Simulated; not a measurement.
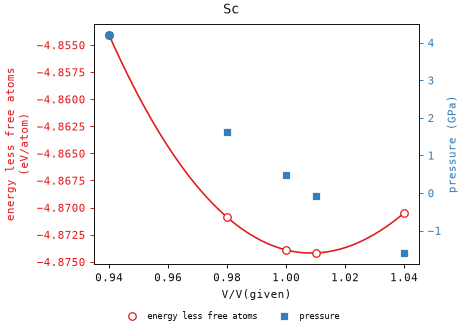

Plotted: energy less free atoms and pressure against V/V(given) for Sc, space group Fm-3m (No. 225).

Cell as given: a = 3.211 Å, b = 3.211 Å, c = 3.211 Å, α = 60.00°, β = 60.00°, γ = 60.00°; 1 atom.

How it was computed, with an electronic-structure code: periodic Kohn-Sham DFT of a crystal at fixed atoms, scaled to the stated factor times the given cell; pressure positive in compression, energy less spherical unpolarised free atoms. Level: PBEsol.

| setting | value |
| --- | --- |
| method | all-electron LAPW |
| relativity | scalar |
| k mesh | 12×12×12 |
| occupations | Fermi–Dirac |
| smearing width | 0.03 eV |
| basis error target | 0.25 (meV/atom) |
| nucleus | Gaussian |

V(given) is 23.41 Å³/atom.

Give the fitted equation-of-state parameters.

Answer. A third-order Birch–Murnaghan fit gives V0 = 23.61 Å³/atom, B0 = 53.8 GPa.

What does the pressure do across the range?

Answer. It falls from 4.196 GPa at V/V(given) 0.94 to −1.598 GPa at 1.04, and changes sign near 1.01.

Timing: 5 timed runs behind this took 2.7 to 3.9 s of wall time each (median 2.8 s), on one thread of Intel Xeon 6975P-C (Granite Rapids). Launch command: `dft run input.yaml --threads 1 --pin off --max-ram 3072MiB --backend cpu --events-out ev --progress --plain --runs-dir out`. The hosts were shared, and the program was a development build.
